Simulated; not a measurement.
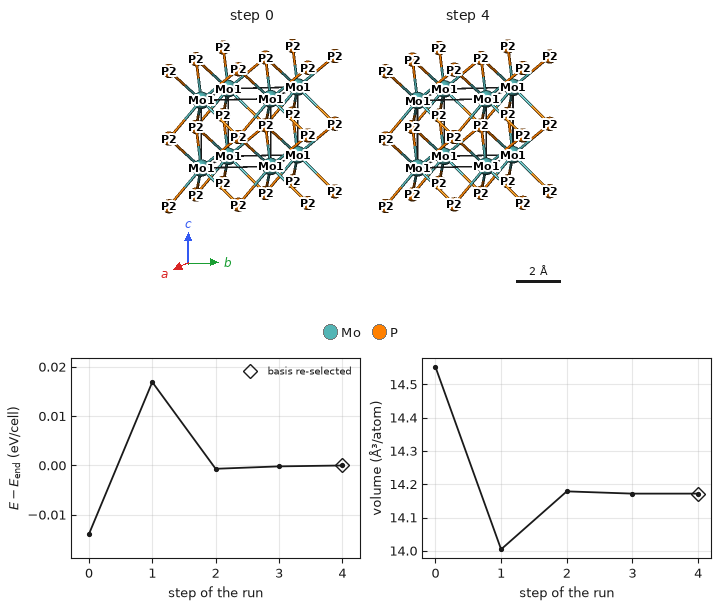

First and last geometry of a relaxation of a crystal of MoP (set up in P-6m2), with the history of the run. The picture is a ball-and-stick view of the cell of the calculation, seen slightly off an axis.

Case: relaxed at 6 GPa.

Level of theory: DFT PBE, scalar-relativistic, plane waves, PAW. Set-up: plane-wave cutoff 420 eV; k-point mesh 18 × 18 × 14; occupations fermi dirac; smearing width 0.15 eV; target pressure 6 GPa; no spin polarisation; cell and atoms relaxed; force threshold 0.001 eV/Å; at most 60 steps.

**What do the curves and the structures tell?**

It converged. No atom moves by more than 0.005 Å relative to the cell. Cell: a = b 3.244 → 3.210 Å (−1.1 %), c 3.193 → 3.177 Å (−0.5 %). Volume −2.6 %. Among the contacts that change: Mo1–P2 2.461 → 2.441 Å. The space group stays P-6m2 (No. 187). The energy rises by 13.9 meV per cell of the calculation in 3 accepted moves (4 points after the start). With the target pressure of 6 GPa, the enthalpy E + pV changes by −14.6 meV per cell of the calculation. All forces vanish by symmetry, so only the cell relaxes. Pressure: 0.00 GPa at the start and 6.00 GPa at the end. The SCF was repeated once at an unchanged geometry on a basis and grid sized afresh for the cell, which shifted the energy by 0.2 meV per cell of the calculation at most.

The PBE cell relaxation behind this (2 atoms in its input) took 59 s of wall time on one thread of Intel Xeon Platinum 8488C (Sapphire Rapids), with a peak memory of 0.52 GiB. The command was `dft run input.yaml --threads 1 --pin off --max-ram 3072MiB --backend cpu --events-out ev --progress --plain --runs-dir out`. The host was shared, and the program was a development build.
